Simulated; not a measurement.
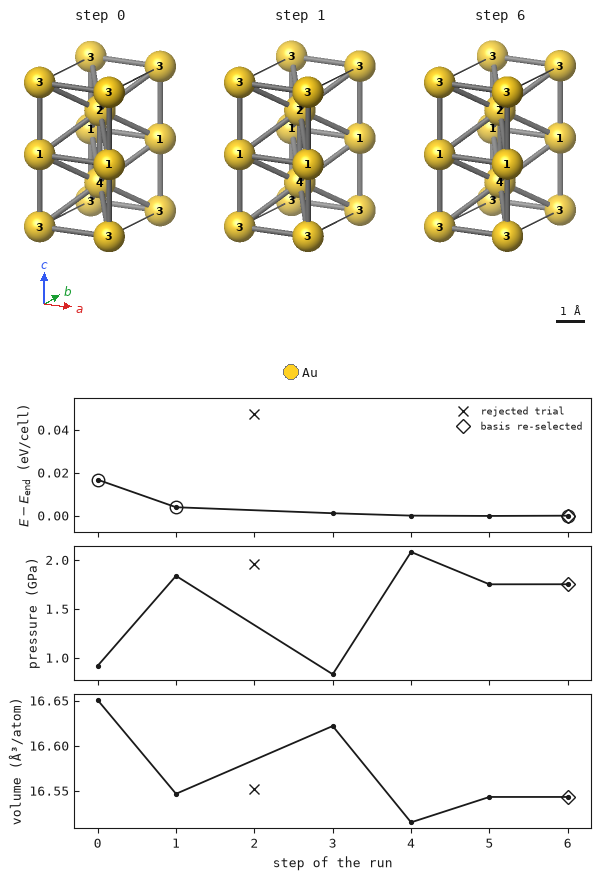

Frames of a relaxation of a crystal of Au (set up in C2/m), marked on the history of the run. The picture is a ball-and-stick view of the reduced cell, seen from a free direction. Lengths and directions refer to the drawn axes.

Case: film's bulk on the substrate's plane, third vector and atoms relaxed.

Theory: DFT LDA, scalar-relativistic, plane waves, PAW.

Input file:
```yaml
crystal:
  lattice:
    - [5.2873039334, 0.0, 0.0]
    - [0.0, 5.4182798822, 0.0]
    - [-1.7624346445, 0.0, 2.3248610402]
  atoms:
    - { symbol: Au, position: [0.0, 0.5, 0.0] }
    - { symbol: Au, position: [0.5, 0.75, 0.0] }
    - { symbol: Au, position: [0.0, 0.0, 0.0] }
    - { symbol: Au, position: [0.5, 0.25, 0.0] }
basis:
  ecutwfc: 420
kpoints:
  mp_grid: { grid: [7, 7, 15] }
hamiltonian:
  xc: lda
scf:
  occupations: { method: gaussian, width: 0.1 }
output:
  forces: true
  stress: true
  eigenvalues: true
relax:
  adjacent_minimum: "off"
  f_tol: 0.01
  max_steps: 50
  cell: { fix: [a, b, gamma], stress_tol: 0.1 }
```

Command:
```bash
dft run input.yaml --threads 8 --pin off --max-ram 20480MiB --backend cpu --events-out ev --progress --plain --runs-dir out
```

Describe the path.

Answer. No atom moves by more than 0.005 Å relative to the cell. The drawn cell changes as follows: a 2.917 → 2.842 Å (−2.6 %), b 4.223 → 4.305 Å (+1.9 %), c unchanged at 5.418 Å, γ 93.8° → 93.2°; the volume changes by −0.6 %. Near-neighbour distances that change, for instance: Au1–Au1 2.917 → 2.842 Å, Au1–Au2 2.831 → 2.854 Å. The space group stays C2/m (No. 12). The energy falls by 16.8 meV per cell of the calculation in 4 accepted moves (6 points after the start). All forces vanish by symmetry, so only the cell relaxes. Pressure: 0.92 GPa at the start and 1.75 GPa at the end. The line search rejected the trial step at point 2 of the run, counted from 0. The SCF was repeated once at an unchanged geometry on a basis and grid sized afresh for the cell, which shifted the energy by 0.1 meV per cell of the calculation at most. Energy changes below include the shifts from bases selected anew. From step 0 to 1: volume −0.6 %, energy −12.8 meV per cell of the calculation. From step 1 to 6: energy −3.9 meV per cell of the calculation.

```tsv
step	E − E(0), meV/atom	pressure, GPa	volume, Å³/atom	note
0	0.00	0.92	16.651	
1	-3.21	1.84	16.547	
2	7.65	1.96	16.552	rejected
3	-3.91	0.83	16.622	
4	-4.18	2.08	16.515	
5	-4.22	1.75	16.543	
6	-4.19	1.75	16.543	same geometry, new basis
```

Run time: the LDA cell relaxation behind this (4 atoms in its input) took 43 s of wall time on 8 threads of Intel Xeon Platinum 8259CL (Skylake/Cascade Lake), with a peak memory of 0.84 GiB. The host was shared, and the program was a development build.
